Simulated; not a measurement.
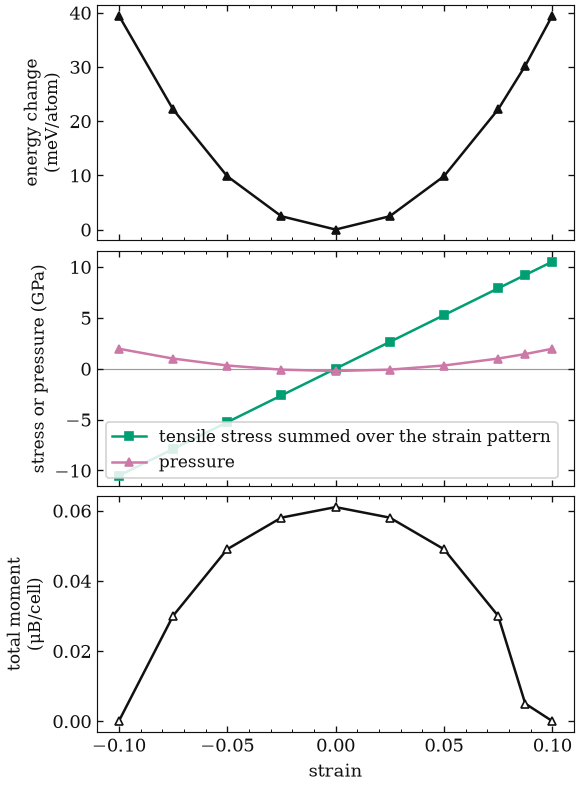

How it was computed, with an electronic-structure code: homogeneous strain of a crystal along one Voigt pattern with engineering shear, fractional coordinates fixed, by plane-wave density functional theory with PAW datasets, free energies less that of the undisturbed cell, pressure positive in compression; scalar-relativistic. Level: PBE, collinear spin.

- wave cutoff: 420 eV
- k mesh: 16×16×16
- occupations: Gaussian
- smearing width: 0.15 eV
- k shift: (0, 0, 0) (mesh steps)
- start: as given
- strain pattern: (0, 0, 0, 1, 0, 0) (xx yy zz yz xz xy with engineering shear)

Starting cell:
```yaml
crystal:
  lattice:
    - [2.88310, 0.00000, 0.00000]
    - [0.00000, 2.88310, 0.00000]
    - [0.00000, 0.00000, 2.88310]
  atoms:
    - { symbol: Ga, position: [0.50000, 0.50000, 0.50000] }
    - { symbol: Co, position: [0.00000, 0.00000, 0.00000] }
```

Energy change, tensile stress summed over the strain pattern, pressure and total moment against strain for GaCo, space group Pm-3m (No. 221).

The points at strain −0.075, −0.025, 0.05 and 0.1 follow from computed ones by symmetry.

The energy rises on both sides of the starting structure, which is therefore the lowest of these points. The energy change is 39.47 meV/atom at strain −0.1000 and 39.47 meV/atom at 0.1000; the lowest computed point is at strain 0.0000 (0.00 meV/atom), in a single well. The tensile stress summed over the strain pattern rises from −10.5 GPa at strain −0.1000 to 10.5 GPa at 0.1000, and changes sign near 0.000. The pressure goes from 1.958 GPa at strain −0.1000 to 1.958 GPa at 0.1000, not monotonically, with a low of −0.228 GPa at 0.0000, and changes sign near −0.031 and 0.031. The total moment goes from 0.000 μB/cell at strain −0.1000 to 0.000 μB/cell at 0.1000, not monotonically, with a high of 0.061 μB/cell at 0.0000.

Caveats: reference crystal is not relaxed; state may not be the lowest.

Cost: 6 of the runs behind this (PBE single point; inputs of 2 atoms) took 14 s to 5 min of wall time each (median 41 s), on one thread of virtual AMD Turin (Zen 5). Launch command: `dft run input.yaml --threads 1 --pin off --max-ram 2560MiB --backend cpu --events-out ev --progress --plain --runs-dir out`. The hosts were shared with other jobs. The program was a development build.
